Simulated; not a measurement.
**PdTe: geometry relaxation**

System: PdTe (P6₃/mmc, 4 atoms in the cell).
Method: DFT r2SCAN, scalar-relativistic, plane waves, PAW, no spin polarisation.

The structure derives from an entry of the Crystallography Open Database. It belongs to a series of runs on one base structure; here: volume × 1.03, shape and atoms relaxed. Figures and captions count atoms from 1; the log counts them from 0 in places.

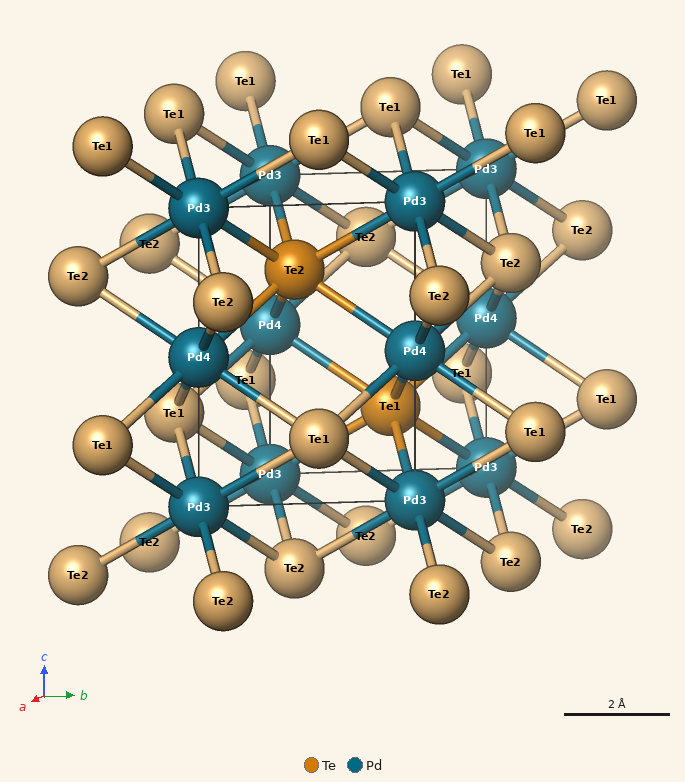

Fig. 1: The input geometry (ball-and-stick view of the cell of the calculation, seen slightly off an axis; neighbours outside the cell are drawn fainter; atoms are numbered from 1 in the order of the input).

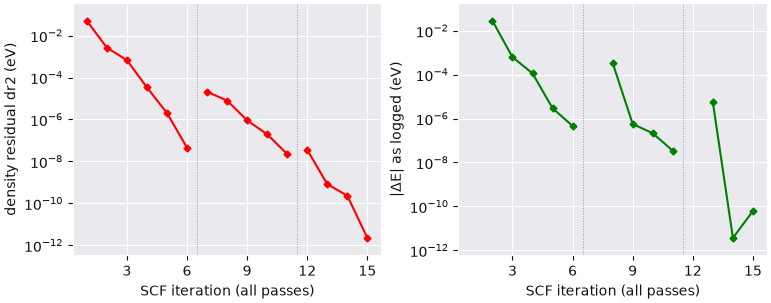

Fig. 2: Convergence of the self-consistent field: density residual dr2 and size of the energy change against the SCF iteration. The dotted lines part the SCF passes of the relaxation: geometry steps, rejected trials and re-solves on a re-selected basis. The passes take 6, 5 and 4 iterations.

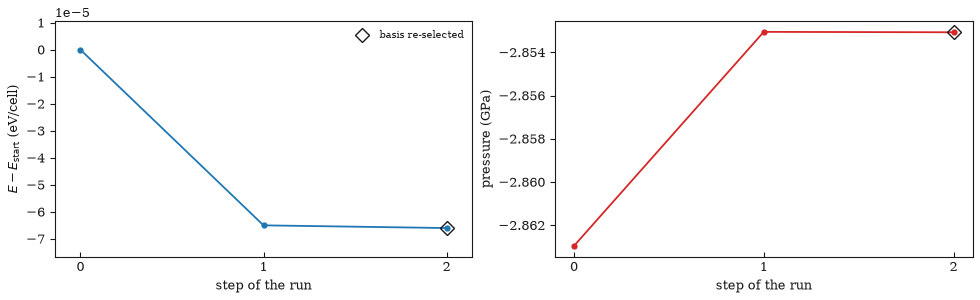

Fig. 3: Progress of the relaxation, step by step (the first geometry is step 0 here and step 1 in the log). No atom moves by more than 0.005 Å relative to the cell. The space group stays P6_3/mmc (No. 194). The energy falls by 0.1 meV per cell of the calculation in 1 geometry step. All forces vanish by symmetry, so only the cell relaxes. Pressure: −2.86 GPa at the start and −2.85 GPa at the end. A last SCF at the same geometry on a re-selected plane-wave basis shifts the energy by next to nothing (0.0 meV per cell of the calculation). (Atoms are counted from 1 in the order of the input.)

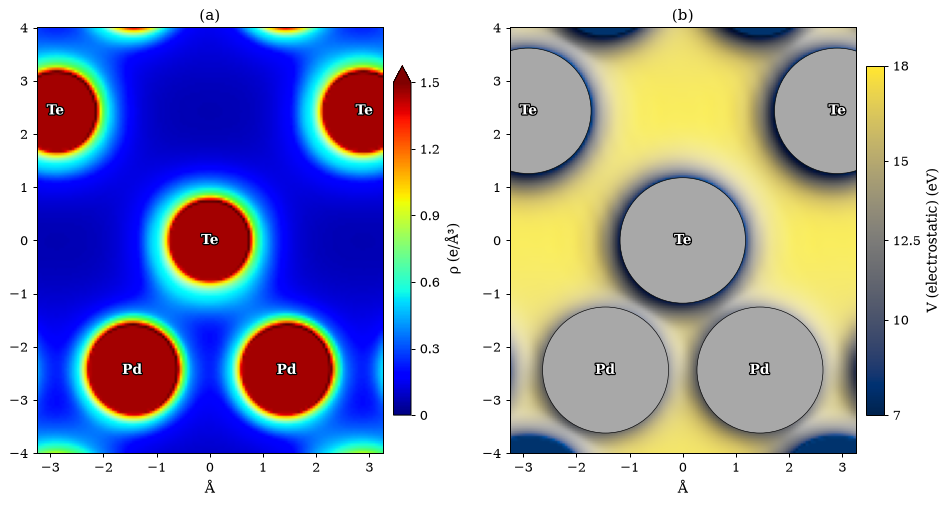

Fig. 4: (a) valence electron density; (b) electrostatic potential (local pseudopotential plus Hartree) felt by an electron on the (110) plane of the conventional cell. Grey discs, where drawn, cover atomic cores. Atoms in the plane: Te and Pd. Te–Pd (2.84 Å): ρ is about 0.33 e/Å³ halfway. Away from the nuclei the density in this plane falls to 0.02 e/Å³ at its lowest. Outside the cores the potential energy rises away from the atoms and is highest about 2.5 Å from the nearest atoms; outside the discs it spans about 10 eV, and its zero is arbitrary. Core electrons are frozen (PAW), so the fields are smoothed inside the atomic spheres.

These pictures come from the run below.

Input file
```yaml
crystal:
  lattice:
    - [4.2236993409, 0.0, 0.0]
    - [-2.1118496705, 3.6578309272, 0.0]
    - [0.0, 0.0, 5.7957517784]
  atoms:
    - { symbol: Te, position: [0.3333333333, 0.6666666667, 0.25] }
    - { symbol: Te, position: [0.6666666667, 0.3333333333, 0.75] }
    - { symbol: Pd, position: [0.0, 0.0, 0.0] }
    - { symbol: Pd, position: [0.0, 0.0, 0.5] }
basis:
  ecutwfc: 500
kpoints:
  mp_grid: { grid: [12, 12, 8] }
hamiltonian:
  xc: r2scan
scf:
  occupations: { method: gaussian, width: 0.1 }
output:
  forces: true
  stress: true
  eigenvalues: true
  write_density: true
  write_potential: true
  elf: true
  volumetric_format: npy
relax:
  adjacent_minimum: "off"
  f_tol: 0.01
  max_steps: 30
  cell: { stress_tol: 0.1, fix: [volume] }
```

Command:
```bash
dft run input.yaml --threads 1 --pin off --max-ram 2560MiB --backend cpu --events-out ev --progress --plain --runs-dir out
```

The program's output
```
Engine: dft, aarch64-unknown-linux-gnu
Pseudopotentials: kind: paw
Pseudopotential: Te, paw, valence charge 16, recommended cutoff 500 eV (meta_gga), Te.paw
Pseudopotential: Pd, paw, valence charge 18, recommended cutoff 500 eV (meta_gga), Pd.paw
Functional definition: r2SCAN
  parameter k0 = 0.174
  parameter k1 = 0.065
  parameter a1 = 4.9479
  exchange = r2scan_x(k0 = k0, k1 = k1, a1 = a1)
  correlation = r2scan_c
Crystal: 4 atoms, lattice volume = 89.542 Å³
Basis set: ecut = 500 eV, 2247 PW (Γ), exchange–correlation on 128×128×180 points (64 copies of the dense FFT grid, shifted against one another)
Bands: 41, of which v1, the nominal top of the filled ones, is band 34 counted from 1 (33 counted from 0)
Symmetry: 24 space group operations
Space group: P63/mmc (ITA 194), of the structure as read, at distance tolerance 4.5e-5 Å
k-points: 95 of 1152
Non-local potential: Te, projectors of the file, l = 0: 2, l = 1: 2, l = 2: 2, l = 3: 2
Non-local potential: Pd, projectors of the file, l = 0: 2, l = 1: 2, l = 2: 2, l = 3: 1
PAW form: soft (Blöchl's): semilocal exchange-correlation on the pseudo side does not see the compensation charge
PAW frozen core: Te, regenerated for the run's functional (the file was generated under x = pbe(κ = 0.804, μ = 0.2195149727645171), c = pbe(β = 0.06672455060314922))
PAW frozen core: Pd, regenerated for the run's functional (the file was generated under x = pbe(κ = 0.804, μ = 0.2195149727645171), c = pbe(β = 0.06672455060314922))
PAW one-centre angular grid: Te, 590 points (default); XC on 160 Gauss nodes
PAW one-centre angular grid: Pd, 590 points (default); XC on 160 Gauss nodes
Initial density: superposition of atomic densities (neutral atoms: chi_scale 0, normalization atom), corrected by the library's trained network
Initial wavefunctions: pseudopotential atomic-orbital guess
Functional: x = r2scan, c = r2scan; τ floored in thin density (d = 2e-4 eV/Å³)
SCF iter   1: F=—  HF=-27962.503951 eV  |F-HF|=—  |Δ(HF+E_count)|=         —  Δρ=9.37e-3  dr2=5.05e-2  dr2_τ=1.79e-2  ethr=1.77e-3  ⟨swp⟩=6.5  Hψ=15708  notcnv=0  defer=54
preconditioner: auto → LDOS  [metal: Δε(μ)=0.020 eV  Ē_g=8.876 eV  σ=0.100 eV  W_gap=0.11  n_scr=22 (ndim 8)  ℏωp=22.2 eV  f_vac=0.026  D(μ)=2.57/eV (n_scr^D=22)  β→1.0]
SCF iter   2: F=—  HF=-27962.532329 eV  |F-HF|=—  |Δ(HF+E_count)|=   2.84e-2  Δρ=2.14e-3  dr2=2.65e-3  dr2_τ=9.58e-4  ethr=7.42e-5  ⟨swp⟩=2.0  Hψ=6417  notcnv=0  defer=154
SCF iter   3: F=—  HF=-27962.532957 eV  |F-HF|=—  |Δ(HF+E_count)|=   6.28e-4  Δρ=8.85e-4  dr2=6.71e-4  dr2_τ=6.03e-5  ethr=3.89e-6  ⟨swp⟩=2.0  Hψ=6938  notcnv=0  defer=154
SCF iter   4: F=—  HF=-27962.532842 eV  |F-HF|=—  |Δ(HF+E_count)|=   1.15e-4  Δρ=1.63e-4  dr2=3.36e-5  dr2_τ=2.15e-6  ethr=9.87e-7  ⟨swp⟩=2.0  Hψ=4829  notcnv=0  defer=154
SCF iter   5: F=—  HF=-27962.532844 eV  |F-HF|=—  |Δ(HF+E_count)|=   2.96e-6  Δρ=4.81e-5  dr2=2.01e-6  dr2_τ=1.47e-8  ethr=4.94e-8  ⟨swp⟩=2.8  Hψ=6098  notcnv=0  defer=154
SCF iter   6: F=-27962.532844 eV  HF=-27962.532844 eV  |F-HF|=4.16e-9  |Δ(HF+E_count)|=   4.60e-7  Δρ=8.11e-6  dr2=4.52e-8  dr2_τ=1.49e-9  ethr=1.47e-10  ⟨swp⟩=13.0  Hψ=31140  notcnv=0
SCF 1 converged in 6 iterations: F = -27962.532844 eV  dr2 = 4.52e-8
  greatest PAW one-centre occupation: 1.003 electrons in one spin orbital (limit 2), on the Pd atom at site 3 (counted from 0), in its partial waves of l = 0
relax step   1: F+E_penalty+E_count = -27962.53284403 eV  Δ(F+E_penalty+E_count) = +0.000e0 eV  max|allowed force component| = 1.156e-17 eV/Å  Δτ_max = 0.0000 Å  P = -2.863 GPa  Ω = 89.542 Å³  fix = [volume]  reactions: volume -2.863 GPa  (6 SCF iters, dr2 threshold 1.00e-7 eV, accepted)
Basis set: ecut = 500 eV, 2271 PW (Γ), exchange–correlation on 128×128×180 points (64 copies of the dense FFT grid, shifted against one another)
Initial density: handed on by an earlier stage of this run
Initial wavefunctions: those handed on with the density
iter 1 solved again at ethr=3.60e-8 eV; its pass at ethr=3.10e-3 eV (dr2=2.45e-5 eV) is discarded
SCF iter   1: F=—  HF=-27962.532570 eV  |F-HF|=—  |Δ(HF+E_count)|=         —  Δρ=1.68e-4  dr2=2.10e-5  dr2_τ=2.81e-4  ethr=3.60e-8  ⟨swp⟩=3.0  Hψ=18742  notcnv=0
preconditioner: auto → LDOS  [metal: Δε(μ)=0.019 eV  Ē_g=8.845 eV  σ=0.100 eV  W_gap=0.11  n_scr=22 (ndim 8)  ℏωp=22.2 eV  f_vac=0.026  D(μ)=2.61/eV (n_scr^D=22)  β→1.0]
SCF iter   2: F=—  HF=-27962.532909 eV  |F-HF|=—  |Δ(HF+E_count)|=   3.39e-4  Δρ=1.05e-4  dr2=7.91e-6  dr2_τ=1.91e-7  ethr=3.09e-8  ⟨swp⟩=2.5  Hψ=7297  notcnv=0
SCF iter   3: F=—  HF=-27962.532909 eV  |F-HF|=—  |Δ(HF+E_count)|=   5.64e-7  Δρ=4.17e-5  dr2=9.04e-7  dr2_τ=6.93e-8  ethr=1.16e-8  ⟨swp⟩=2.2  Hψ=5119  notcnv=0
SCF iter   4: F=—  HF=-27962.532909 eV  |F-HF|=—  |Δ(HF+E_count)|=   2.14e-7  Δρ=1.70e-5  dr2=1.95e-7  dr2_τ=1.85e-8  ethr=1.33e-9  ⟨swp⟩=2.0  Hψ=5416  notcnv=0
SCF iter   5: F=-27962.532909 eV  HF=-27962.532909 eV  |F-HF|=1.71e-9  |Δ(HF+E_count)|=   3.42e-8  Δρ=6.43e-6  dr2=2.24e-8  dr2_τ=8.53e-10  ethr=4.17e-11  ⟨swp⟩=8.0  Hψ=26578  notcnv=0
SCF 2 converged in 5 iterations: F = -27962.532909 eV  dr2 = 2.24e-8
relax step   2: F+E_penalty+E_count = -27962.53290869 eV  Δ(F+E_penalty+E_count) = -6.466e-5 eV  max|allowed force component| = 8.312e-18 eV/Å  Δτ_max = 0.0000 Å  P = -2.853 GPa  Ω = 89.542 Å³  energy of the carried Pulay correction = +5.362e-7 eV  fix = [volume]  reactions: volume -2.853 GPa  (5 SCF iters, dr2 threshold 2.84e-8 eV, accepted)
Initial wavefunctions: pseudopotential atomic-orbital guess (no wavefunctions were taken with the density)
iter 1 solved again at ethr=1.76e-8 eV; its pass at ethr=3.10e-3 eV (dr2=1.20e-5 eV) is discarded
SCF iter   1: F=—  HF=-27962.532904 eV  |F-HF|=—  |Δ(HF+E_count)|=         —  Δρ=2.15e-5  dr2=3.51e-8  dr2_τ=3.65e-8  ethr=1.76e-8  ⟨swp⟩=4.0  Hψ=28200  notcnv=0
preconditioner: auto → LDOS  [metal: Δε(μ)=0.020 eV  Ē_g=8.846 eV  σ=0.100 eV  W_gap=0.11  n_scr=22 (ndim 8)  ℏωp=22.2 eV  f_vac=0.026  D(μ)=2.61/eV (n_scr^D=22)  β→1.0]
SCF iter   2: F=—  HF=-27962.532910 eV  |F-HF|=—  |Δ(HF+E_count)|=   5.43e-6  Δρ=1.37e-6  dr2=8.23e-10  dr2_τ=3.54e-11  ethr=5.17e-11  ⟨swp⟩=2.1  Hψ=6215  notcnv=0
SCF iter   3: F=—  HF=-27962.532910 eV  |F-HF|=—  |Δ(HF+E_count)|=  3.64e-12  Δρ=5.89e-7  dr2=2.29e-10  dr2_τ=3.78e-11  ethr=1.00e-12  ⟨swp⟩=9.8  Hψ=23049  notcnv=0
SCF iter   4: F=-27962.532910 eV  HF=-27962.532910 eV  |F-HF|=1.09e-11  |Δ(HF+E_count)|=  6.18e-11  Δρ=7.70e-8  dr2=2.23e-12  dr2_τ=4.78e-13  ethr=1.00e-12  ⟨swp⟩=6.1  Hψ=16910  notcnv=0
SCF 3 converged in 4 iterations: F = -27962.532910 eV  dr2 = 2.23e-12
relax step   3: F+E_penalty+E_count = -27962.53290966 eV  Δ(F+E_penalty+E_count) = -9.708e-7 eV  max|allowed force component| = 8.023e-18 eV/Å  Δτ_max = 0.0000 Å  P = -2.853 GPa  Ω = 89.542 Å³  fix = [volume]  reactions: volume -2.853 GPa  stress off target by 2.15e-2 GPa on what of the cell is left free  SCF on the basis re-selected at this cell (its energy is not comparable with the rows above)  (4 SCF iters)
basis re-selected at this cell: Δ(F+E_penalty+E_count) = -9.708e-7 eV, ΔP = -0.000 GPa vs the last step (what re-selecting the basis moved, of the pressure what is left beyond the Pulay correction that the steps carried, after the strain that the cell walked since its last selection, with what the two solves' SCF thresholds leave and, on support functions, any second-order correction that the steps lacked; it is no measure of the basis error at this ecutwfc). This SCF's stress stands 2.15e-2 GPa from its target on what of the cell is left free (relax.cell.stress_tol is 1.00e-1 GPa) and its largest allowed force component is 8.02e-18 eV/Å (relax.f_tol is 1.00e-2 eV/Å): within both
SCF converged after 4 iterations
Free energy (F): -27962.532910 eV
Harris-Foulkes:  -27962.532910 eV  (|F-HF|=1.09e-11)
Internal energy: -27962.519857 eV  (E = F + TS)
E sigma→0 (E₀):  -27962.526383 eV
Entropy (-TS):   -0.013053 eV (-3.263 meV/atom)
Fermi energy:    13.687278 eV
--- Per-component energies (eV) ---
  E_band       = -945.432408
  E_kinetic    = 1391.157015
  E_local      = -6773.840284  (includes V_loc(G=0)·N_el)
  E_nonlocal   = -183.468302
  E_hartree    = 3370.713946
  E_xc         = -550.010817
  E_vxc        = -687.530852  (∫ρ·V_xc dr)
  E_paw        = -16919.124273  (= ΣΔE_a)
  E_vpaw       = -1481.188773  (= ΣTr[D̂ρ^β])
  E_aug_tail   = 0.000136  (compensation charges beyond the density's cutoff)
  E_vtau       = 48.010868  (kinetic-family band-sum trace: ∫τ·v_τ [+ j·A + Jᵃ·Aᵃ] dr)
  E_ewald      = -8297.612815
  E_core_change = -0.334462  (= ΣΔE_core)
  E_smearing   = -0.013053  (= −TS)
  E_closure    = -0.000000  (closes the sum)
  Σ components = -27962.532910   (vs F -27962.532910, Δ=0.00e0)
--- Forces (eV/Å), atoms counted from 1 ---
  atom   1  Te    -0.00000000     0.00000000     0.00000000
  atom   2  Te     0.00000000    -0.00000000     0.00000000
  atom   3  Pd     0.00000000    -0.00000000    -0.00000000
  atom   4  Pd     0.00000000    -0.00000000     0.00000000
  max |Σ_I F_I| component: 3.47e-18 eV/Å
--- Stress (GPa, compression-positive) ---
       -2.842309       0.000000       0.000000
        0.000000      -2.842309       0.000000
        0.000000       0.000000      -2.874595
  P = ⅓ Tr σ = -2.8531 GPa (-28.531 kbar)
--- Band table (eV; the first three rows and the last of 95) ---
  k-point 0: bands = ["-73.1880", "-73.1786", "-38.1446", "-38.1253", "-38.1253", "-38.1130", "-38.1130", "-38.0157", "-24.6850", "-24.6850", "-24.6794", "-24.6793", "-24.6753", "-24.6753", "-24.6751", "-24.6751", "-24.6736", "-24.6736", "0.1285", "2.3360", "7.3307", "8.4005", "8.4005", "9.4506", "10.1851", "10.1851", "10.5851", "10.5851", "11.5293", "11.5293", "12.5612", "12.5612", "13.2708", "14.0285", "15.3799", "15.3799", "16.5869", "17.2564", "19.3464", "19.3464", "22.1933"]
  k-point 1: bands = ["-73.1876", "-73.1790", "-38.1398", "-38.1249", "-38.1249", "-38.1135", "-38.1135", "-38.0206", "-24.6847", "-24.6847", "-24.6794", "-24.6793", "-24.6762", "-24.6762", "-24.6745", "-24.6745", "-24.6736", "-24.6736", "0.1862", "2.1978", "7.5436", "8.4537", "8.4537", "9.5106", "10.2212", "10.2212", "10.4347", "10.4347", "11.3847", "11.3847", "12.8345", "12.8345", "13.0885", "13.6632", "15.3269", "15.3269", "16.7752", "17.5700", "19.3684", "19.3684", "21.7881"]
  k-point 2: bands = ["-73.1866", "-73.1800", "-38.1259", "-38.1235", "-38.1235", "-38.1148", "-38.1148", "-38.0347", "-24.6838", "-24.6838", "-24.6794", "-24.6793", "-24.6775", "-24.6775", "-24.6741", "-24.6741", "-24.6736", "-24.6736", "0.3569", "1.8513", "8.1019", "8.6118", "8.6118", "9.6591", "10.0645", "10.0645", "10.3262", "10.3262", "11.1537", "11.1537", "12.6529", "12.8911", "13.3732", "13.3732", "15.1626", "15.1626", "17.2555", "18.1755", "19.4509", "19.4509", "21.0822"]
  k-point 94: bands = ["-73.1832", "-73.1832", "-38.1204", "-38.1204", "-38.1201", "-38.1201", "-38.0803", "-38.0803", "-24.6828", "-24.6828", "-24.6807", "-24.6807", "-24.6756", "-24.6756", "-24.6733", "-24.6733", "-24.6730", "-24.6730", "1.7743", "1.7743", "8.1488", "8.1488", "8.7701", "8.7701", "9.4433", "9.4433", "10.7896", "10.7896", "10.8033", "10.8033", "11.4516", "11.4516", "11.7337", "11.7337", "15.6370", "15.6370", "19.3892", "19.3892", "19.4404", "19.4404", "22.1350"]
--- Relaxed structure (2 steps of the walk, 2 accepted, 1 SCFs on fresh bases) ---
  F+E_penalty+E_count = -27962.53290966 eV   max|allowed force component| = 8.023e-18 eV/Å   (the final SCF, on the basis selected at the relaxed cell)
  cell:  # Å, volume = 89.5419 Å³
    - [4.2198244689637745, 2.884089242189069e-11, 0.0]
    - [-2.109912234506864, 3.6544751896193866, 0.0]
    - [0.0, 0.0, 5.806400613286386]
  atoms:
    - { symbol: Te, position: [0.3333333333333333, 0.6666666666666667, 0.25] }
    - { symbol: Te, position: [0.6666666666666667, 0.33333333333333337, 0.75] }
    - { symbol: Pd, position: [-6.150151669525865e-35, -1.6453825215734348e-36, 0.0] }
    - { symbol: Pd, position: [-6.135455705590052e-35, 5.484608411704733e-37, 0.5] }
```

Trajectory as extended XYZ (Å, eV, eV/Å), 3 frames, from step=1 to step=3
```
4
Lattice="4.2237 0.0000 0.0000 -2.1119 3.6578 0.0000 0.0000 0.0000 5.7958" Properties=species:S:1:pos:R:3:forces:R:3 step=1 energy=-27962.53284 pressure_GPa=-2.86
Te    0.0000    2.4386    1.4489    0.0000   0.0000   0.0000
Te    2.1119    1.2193    4.3468    0.0000   0.0000   0.0000
Pd    0.0000    0.0000    0.0000    0.0000   0.0000   0.0000
Pd    0.0000    0.0000    2.8979    0.0000   0.0000   0.0000
4
Lattice="4.2198 0.0000 0.0000 -2.1099 3.6545 0.0000 0.0000 0.0000 5.8064" Properties=species:S:1:pos:R:3:forces:R:3 step=2 energy=-27962.53291 pressure_GPa=-2.85
Te    0.0000    2.4363    1.4516    0.0000   0.0000   0.0000
Te    2.1099    1.2182    4.3548    0.0000   0.0000   0.0000
Pd    0.0000    0.0000    0.0000    0.0000   0.0000   0.0000
Pd    0.0000    0.0000    2.9032    0.0000   0.0000   0.0000
4
Lattice="4.2198 0.0000 0.0000 -2.1099 3.6545 0.0000 0.0000 0.0000 5.8064" Properties=species:S:1:pos:R:3:forces:R:3 step=3 energy=-27962.53291 pressure_GPa=-2.85
Te    0.0000    2.4363    1.4516    0.0000   0.0000   0.0000
Te    2.1099    1.2182    4.3548    0.0000   0.0000   0.0000
Pd    0.0000    0.0000    0.0000    0.0000   0.0000   0.0000
Pd    0.0000    0.0000    2.9032    0.0000   0.0000   0.0000
```

Summary

```csv
quantity,value
outcome,converged
space group (tolerance 0.01 Å),P6₃/mmc (194)
electrons treated,68
free energy,−27962.5329 eV
Fermi energy,13.687 eV
gap on the k-point mesh,none (metallic)
pressure,−2.85 GPa
final volume,89.54 Å³
largest force (length of the vector) at the end,under 0.001 eV/Å
final cell,"a = 4.220 Å, b = 4.220 Å, c = 5.806 Å, α = 90.00°, β = 90.00°, γ = 120.00°"
hardware,"1 thread of Arm Neoverse V2, 24 GiB of memory available, shared host"
wall time,2.2 min
peak memory,0.75 GiB
```
